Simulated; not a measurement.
# BN: 7 runs along one coordinate

System: BN (4 atoms in the cell).
Method: DFT r2SCAN, scalar-relativistic, plane waves, PAW, no spin polarisation.

The 7 runs differ only in the geometry, by a shift of atoms along one path in a fixed cell. The shift s is measured from run 4: B1 moves along the Cartesian direction (0.58, 0.58, 0.58), and B2 with it in fixed proportion. The structure derives from a Materials Project entry.

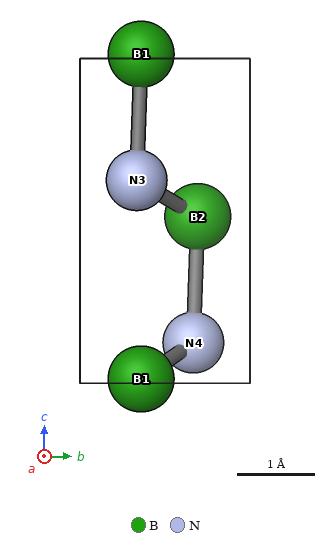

Figure 1. The structure of run 4 (ball-and-stick view of the cell of the calculation, along the a axis; atoms are numbered from 1 in the order of the input). An atom can appear more than once, as a periodic image.

### Input of run 4
```yaml
crystal:
  lattice:
    - [2.5539396017, 0.0, 0.0]
    - [-1.2769698009, 2.2117765748, 0.0]
    - [0.0, 0.0, 4.226855]
  atoms:
    - { symbol: B, position: [0.7023246596, 0.3594367959, 1.0133830981] }
    - { symbol: B, position: [0.3689913263, 0.6927701292, 0.5133830981] }
    - { symbol: "N", position: [0.6666666667, 0.3333333333, 0.625276] }
    - { symbol: "N", position: [0.3333333333, 0.6666666667, 0.125276] }
basis:
  ecutwfc: 500
kpoints:
  mp_grid: { grid: [12, 12, 6] }
hamiltonian:
  xc: r2scan
scf:
  occupations: { method: gaussian, width: 0.05 }
output:
  forces: true
  stress: true
  eigenvalues: true
```

Command:
```bash
dft run input.yaml --threads 1 --pin off --max-ram 2560MiB --backend cpu --events-out ev --progress --plain --runs-dir out
```

Lattice vectors (Å) and fractional positions of run 4:
```
   2.553940    0.000000    0.000000
  -1.276970    2.211777    0.000000
   0.000000    0.000000    4.226855
B   0.702325  0.359437  1.013383
B   0.368991  0.692770  0.513383
N   0.666667  0.333333  0.625276
N   0.333333  0.666667  0.125276
```

Run 6 differs from it as follows:
```diff
-    - { symbol: B, position: [0.7023246596, 0.3594367959, 1.0133830981] }
-    - { symbol: B, position: [0.3689913263, 0.6927701292, 0.5133830981] }
+    - { symbol: B, position: [0.7290681543, 0.3790143927, 1.0236274216] }
+    - { symbol: B, position: [0.395734821, 0.7123477261, 0.5236274216] }
```

### Results, with one run withheld

| run | shift s of B1 (Å) | free energy per atom, from the lowest run given (meV) | pressure (GPa) | gap on the mesh (eV) | force along the path (eV/Å) |
| --- | --- | --- | --- | --- | --- |
| 1 | −0.3000 | 193.15 | 4.14 | 3.35 | 7.581 |
| 2 | −0.1500 | 0.00 | −4.34 | 5.19 | 2.301 |
| 3 | −0.0500 | 0.14 | −3.69 | 5.90 | −2.448 |
| 4 | 0.0000 | 47.14 | −1.06 | 5.84 | −5.098 |
| 5 | 0.0500 | 128.18 | 3.29 | 5.77 | −7.891 |
| 6 | 0.0750 | ? | ? | ? | ? |
| 7 | 0.1000 | 244.92 | 9.50 | 5.22 | −10.806 |

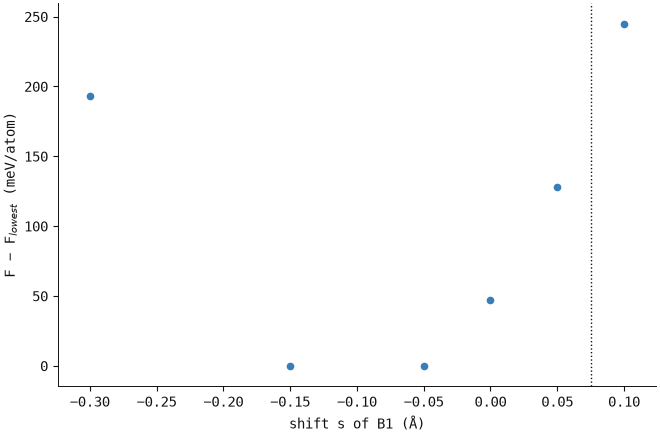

Figure 2. Free energy per atom of the runs given; the dotted line marks run 6.

Fit the runs given and predict run 6.

A cubic polynomial in the coordinate, fitted to the 6 runs given, misses them by at most 0.37 meV per atom. With x = s + 0.0583, it reads F = −4.0928 + 502.82 x + 6249 x² + 3276.2 x³ (meV per atom). At run 6 it gives 181.73 meV per atom, and the run itself gives 181.99. The slope of the fit gives a force −dF/ds of −9.374 eV/Å along the path (summed over the atoms that move), and the printed forces give −9.334 eV/Å. The fit has its minimum at s = −0.0999 Å. The gap on the mesh lies between 3.35 eV (run 1) and 5.90 eV (run 3); run 6 has 5.50 eV. These are gaps of this functional on this mesh, which can miss the band edges; they aren't the measured gap.

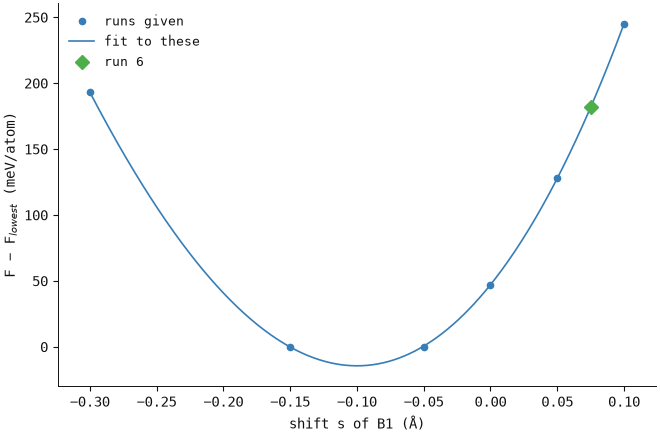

Figure 3. The fit and the withheld run.

### Output, shortened to warnings, some set-up lines, iterations and results (run 6)
```
Basis set: ecut = 500 eV, 591 PW (Γ), exchange–correlation on 80×80×128 points (64 copies of the dense FFT grid, shifted against one another)
Symmetry: 1 space group operations
k-points: 436 of 864 (time reversal used)
Initial density: superposition of atomic densities (neutral atoms: chi_scale 0, normalization atom), corrected by the library's trained network
[...]
SCF iter   1: F=—  HF=-1086.966380 eV  |F-HF|=—  |Δ(HF+E_count)|=         —  Δρ=1.14e-2  dr2=2.18e-2  dr2_τ=6.63e-1  ethr=1.77e-3  ⟨swp⟩=6.6  Hψ=32792  notcnv=0
SCF iter   2: F=—  HF=-1087.143901 eV  |F-HF|=—  |Δ(HF+E_count)|=   1.78e-1  Δρ=6.60e-3  dr2=4.01e-3  dr2_τ=3.52e-4  ethr=1.36e-4  ⟨swp⟩=2.4  Hψ=14166  notcnv=0
SCF iter   3: F=—  HF=-1087.144605 eV  |F-HF|=—  |Δ(HF+E_count)|=   7.05e-4  Δρ=1.10e-3  dr2=1.05e-4  dr2_τ=4.88e-5  ethr=2.50e-5  ⟨swp⟩=2.3  Hψ=8495  notcnv=0
SCF iter   4: F=—  HF=-1087.144643 eV  |F-HF|=—  |Δ(HF+E_count)|=   3.75e-5  Δρ=2.35e-4  dr2=1.07e-5  dr2_τ=1.68e-6  ethr=6.57e-7  ⟨swp⟩=2.8  Hψ=8524  notcnv=0
SCF iter   5: F=—  HF=-1087.144642 eV  |F-HF|=—  |Δ(HF+E_count)|=   7.04e-7  Δρ=9.50e-5  dr2=1.67e-6  dr2_τ=2.85e-7  ethr=6.70e-8  ⟨swp⟩=2.1  Hψ=8222  notcnv=0
SCF iter   6: F=—  HF=-1087.144642 eV  |F-HF|=—  |Δ(HF+E_count)|=   7.91e-8  Δρ=2.98e-5  dr2=1.56e-7  dr2_τ=4.36e-9  ethr=1.04e-8  ⟨swp⟩=2.6  Hψ=7909  notcnv=0
SCF iter   7: F=-1087.144642 eV  HF=-1087.144642 eV  |F-HF|=7.69e-11  |Δ(HF+E_count)|=   8.92e-9  Δρ=6.74e-6  dr2=5.56e-9  dr2_τ=3.40e-10  ethr=6.25e-10  ⟨swp⟩=4.8  Hψ=20611  …
SCF 1 converged in 7 iterations: F = -1087.144642 eV  dr2 = 5.56e-9
SCF converged after 7 iterations
Free energy (F): -1087.144642 eV
Harris-Foulkes:  -1087.144642 eV  (|F-HF|=7.69e-11)
Internal energy: -1087.144642 eV  (E = F + TS)
E sigma→0 (E₀):  -1087.144642 eV
Fermi energy:    14.607424 eV
--- Per-component energies (eV) ---
  E_band       = 41.315508
  E_kinetic    = 372.228147
  E_local      = -360.764311  (includes V_loc(G=0)·N_el)
  E_nonlocal   = 112.548225
  E_hartree    = 102.624015
  E_xc         = -184.523234
  E_vxc        = -255.447675  (∫ρ·V_xc dr)
  E_paw        = -419.151043  (= ΣΔE_a)
  E_vpaw       = -46.535428  (= ΣTr[D̂ρ^β])
  E_aug_tail   = 0.000047  (compensation charges beyond the density's cutoff)
  E_vtau       = 14.039009  (kinetic-family band-sum trace: ∫τ·v_τ [+ j·A + Jᵃ·Aᵃ] dr)
  E_ewald      = -710.010474
  E_core_change = -0.096013  (= ΣΔE_core)
  E_smearing   = -0.000000  (= −TS)
  E_closure    = -0.000000  (closes the sum)
  Σ components = -1087.144642   (vs F -1087.144642, Δ=0.00e0)
--- Forces (eV/Å), atoms counted from 1 ---
  atom   1  B     -3.80717575    -2.94177792    -2.27116492
  atom   2  B     -2.07534154    -2.93117280    -2.14097229
  atom   3  N      2.02137357     2.93186589     2.14326490
  atom   4  N      3.86108802     2.94102806     2.26887030
  max |Σ_I F_I| component: 5.68e-5 eV/Å
--- Stress (GPa, compression-positive) ---
        6.559435       4.492623       3.637912
        4.492638       6.122778       3.613109
        3.637929       3.613081       5.794548
  P = ⅓ Tr σ = 6.1589 GPa (61.589 kbar)
```

Cost: 7 timed runs behind this (r2SCAN single point; inputs of 4 atoms) needed 9 to 9.9 s of wall time each (median 9.4 s), on one thread of AMD EPYC 9R45 (Zen 5). The hosts were shared, so the times are rough. The program was a development build.
